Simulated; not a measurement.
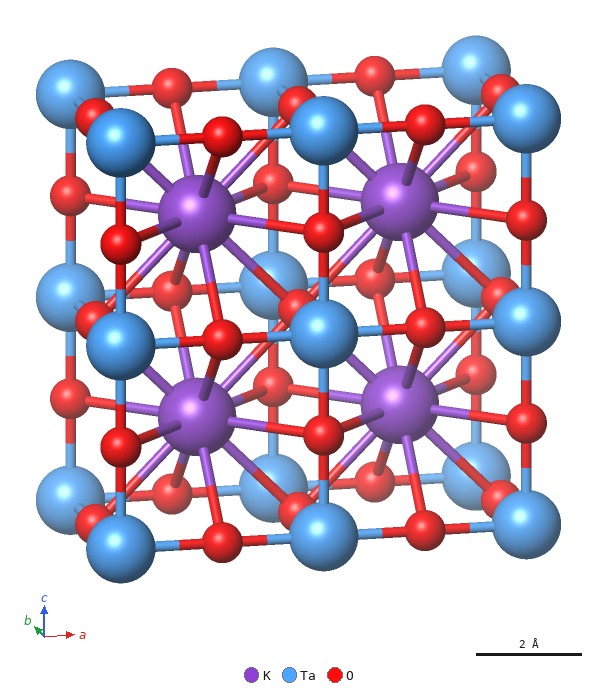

The starting point is crystalline KTaO$_{3}$ (set up in Pm-3m). Style: ball-and-stick. Shown: the cell of the calculation, repeated 2 × 1 × 2 with one cell outlined, slightly off an axis.

The calculation used DFT PBEsol, scalar-relativistic, plane waves, PAW. Set-up: plane-wave cutoff 420 eV; k-point mesh 8 × 8 × 8; occupations gaussian; smearing width 0.02 eV; no spin polarisation.

Change: The crystal is put under a hydrostatic pressure of 40 GPa. Cell and atoms are relaxed at that pressure.

Input file:
```yaml
crystal:
  lattice:
    - [3.794119323, 0.0, 0.0]
    - [0.0, 3.794119323, 0.0]
    - [0.0, 0.0, 3.794119323]
  atoms:
    - { symbol: K, position: [0.5, 0.5, 0.5] }
    - { symbol: Ta, position: [0.0, 0.0, 0.0] }
    - { symbol: O, position: [0.0, 0.5, 0.0] }
    - { symbol: O, position: [0.0, 0.0, 0.5] }
    - { symbol: O, position: [0.5, 0.0, 0.0] }
basis:
  ecutwfc: 420
kpoints:
  mp_grid: { grid: [8, 8, 8] }
hamiltonian:
  xc: pbesol
scf:
  occupations: { method: gaussian, width: 0.02 }
output:
  forces: true
  stress: true
  eigenvalues: true
relax:
  adjacent_minimum: "off"
  f_tol: 0.008
  max_steps: 50
  cell: { stress_tol: 0.08, p_target: 40.0 }
```

Launched with:
```bash
dft run input.yaml --threads 1 --pin off --max-ram 2560MiB --backend cpu --events-out ev --progress --plain --runs-dir out
```

What is the effect?

The volume changes by −13.4 %, with a = b = c 3.986 → 3.799 Å (−4.7 %). The atoms keep their places relative to the cell (all moves are under 0.005 Å). Among the bonded contacts that change: K–O 2.818 → 2.686 Å, O–Ta 1.993 → 1.899 Å. The space group stays Pm-3m (No. 221). Energy change: +186 meV per atom. Pressure: 0.0 GPa before, 40.0 GPa after.

Drawn alike, the variant:

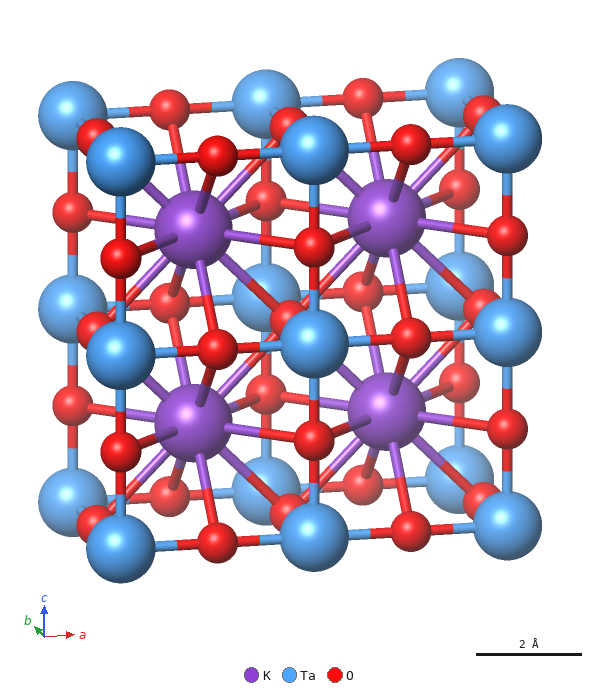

Run times: of two of the runs behind this (inputs of 5 atoms), the shorter took 12 s of wall time and the longer 16 s, on one thread of AMD EPYC 7R43 (Zen 3) or Arm Neoverse V1. Of these: PBEsol cell relaxation, 16 s. The hosts were shared, so the times are rough. The program was a development build.
